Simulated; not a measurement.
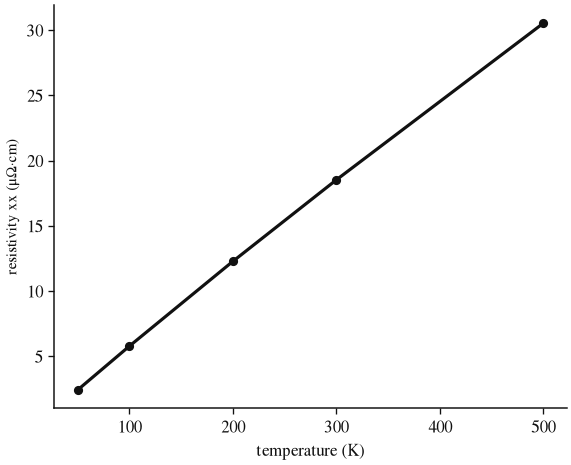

Plotted: resistivity xx against temperature.

Method: plane-wave density functional theory, PAW datasets, Methfessel-Paxton smearing 0.2 eV: resistivity and Hall coefficient from the Boltzmann equation with scattering by harmonic phonons alone, displaced supercell. Level: PBE, no spin polarisation.

For which of these solids was it computed?
A. ScPt, Pm-3m (No. 221), 18.0 Å³/atom
B. ZnAg, Pm-3m (No. 221), 16.1 Å³/atom
C. Zr₂Cu, I4/mmm (No. 139), 19.5 Å³/atom

A, ScPt: resistivity xx from 2.4 μΩ·cm to 30.5 μΩ·cm. The others give: ZnAg, resistivity xx from 0.576 μΩ·cm to 9.319 μΩ·cm; Zr₂Cu, resistivity xx from 1.9 μΩ·cm to 41.6 μΩ·cm.

For ScPt, limits of the calculation: no spin-orbit coupling, which matters for these elements; not converged in the fine mesh; small supercell, couplings not converged in it.

For ZnAg, limits of the calculation: not converged in the fine mesh; small supercell, couplings not converged in it.

For Zr₂Cu, limits of the calculation: not converged in the fine mesh; small supercell, couplings not converged in it.

Timing: 3 timed runs behind this (PBE phonon) needed 47 s to 27 min of wall time each, on 8 threads of various Arm Neoverse and Intel Xeon processors. Launch command: `dft run input.yaml --threads 8 --pin off --max-ram 15360MiB --backend cpu --events-out ev --progress --plain --runs-dir out`. The hosts were shared, and the program was a development build.
